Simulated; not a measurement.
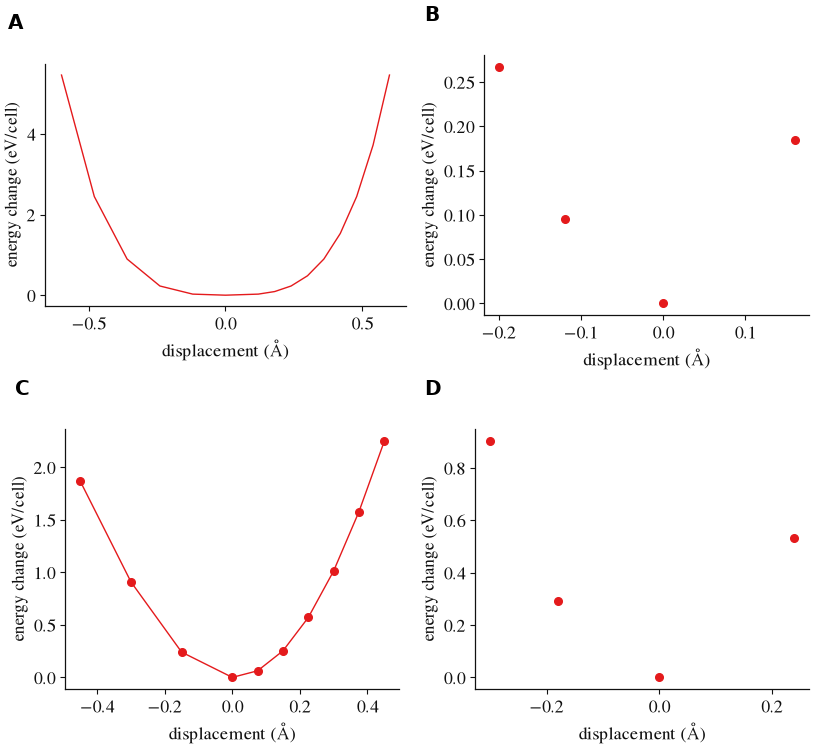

Each panel shows the energy change against displacement for one of these solids: Hf₂N₂O, P2_1/m (No. 11), 12.2 Å³/atom, direction [1.0, 0.0, 0.0], moved atom 6; SiNi₂, P6_3/mmc (No. 194), 10.6 Å³/atom, direction [-0.86603, -0.5, 0.0], moved atom 5; SrTiO₃, Pm-3m (No. 221), 11.8 Å³/atom, direction [1.0, 0.0, 0.0], moved atom 2; WS₂, P-6m2 (No. 187), 48.4 Å³/atom, direction [0.0, 1.0, 0.0], moved atom 1.

Calculation: one atom of a crystal moved along a line, all else fixed, by plane-wave density functional theory with PAW datasets, free energies less that of the undisturbed cell, pressure positive in compression; scalar-relativistic. Level: PBEsol, no spin polarisation.

### Match the panels to the solids.

A is SrTiO₃ (energy change from 0.00 eV/cell to 5.46 eV/cell); B is SiNi₂ (energy change from 0.0000 eV/cell to 0.2666 eV/cell); C is WS₂ (energy change from 0.00 eV/cell to 2.25 eV/cell); D is Hf₂N₂O (energy change from 0.0000 eV/cell to 0.9015 eV/cell).

For SiNi₂, limits of the calculation: no spin polarisation, a magnetic state may lie lower.

For SrTiO₃, limits of the calculation: atoms far too close at some points of the scan.

For WS₂, limits of the calculation: gap closes along the scan on a mesh chosen for the insulator.

Time and hardware: 28 of the runs behind this (PBEsol single point; inputs of 3 to 10 atoms) took 4.3 to 68 s of wall time each (median 14 s), on 1 to 2 threads of various Arm Neoverse and Intel Xeon processors. Launch command of the longest: `dft run input.yaml --threads 2 --pin off --max-ram 5120MiB --backend cpu --events-out ev --progress --plain --runs-dir out`. The hosts were shared with other jobs. The program was a development build.
